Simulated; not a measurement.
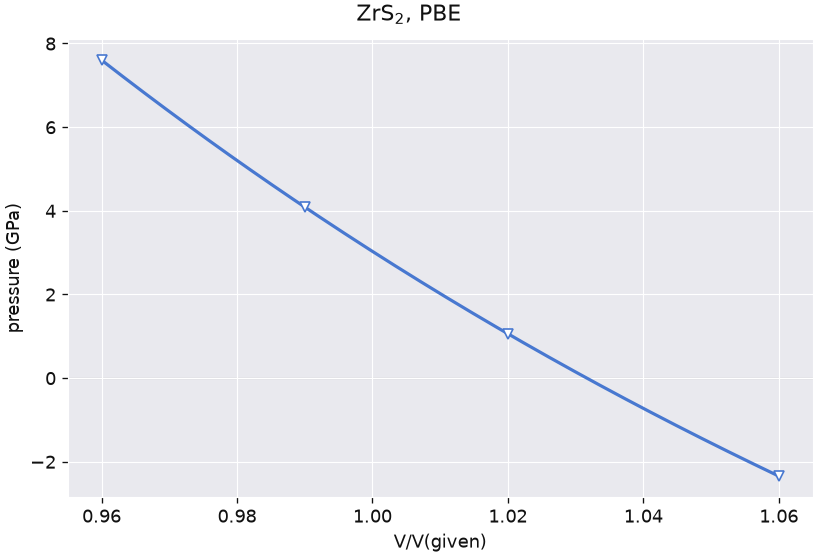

Plotted: pressure against V/V(given) for ZrS₂, space group P-3m1 (No. 164).

Structure:
```
CELL_PARAMETERS angstrom
3.63000 0.00000 0.00000
-1.81500 3.14370 0.00000
0.00000 0.00000 5.85000
ATOMIC_POSITIONS crystal
Zr 0.00000 0.00000 0.00000
S 0.33333 0.66667 0.24920
S 0.66667 0.33333 0.75080
```

Method: periodic Kohn-Sham DFT of a crystal at fixed atoms, scaled to the stated factor times the given cell; pressure positive in compression. Level: PBE.

method all-electron PAW; relativity scalar; k mesh 10×10×5; occupations Fermi–Dirac; smearing width 0.01 eV; nucleus Gaussian.

V(given) is 22.25 Å³/atom.

From this curve and the settings, what does the calculation give for the largest field gradient Vzz at the same points?

The largest field gradient Vzz rises from −1.576 1e21 V/m² at V/V(given) 0.96 to −0.984 1e21 V/m² at 1.06.

```csv
V/V(given),largest field gradient Vzz (1e21 V/m²)
0.96,-1.576
0.99,-1.382
1.02,-1.202
1.06,-0.984
```

Limits of the calculation: the atomic fractions, and in a volume scan the shape, are frozen while scaling, which makes layered, chain and framework solids too stiff.

Timing: 4 timed runs behind this (inputs of 3 atoms) took 7.1 to 9.6 s of wall time each, on one thread of Intel Xeon 6975P-C (Granite Rapids). Launch command: `dft run input.yaml --threads 1 --pin off --max-ram 4096MiB --backend cpu --events-out ev --progress --plain --runs-dir out`. The hosts were shared, and the program was a development build.
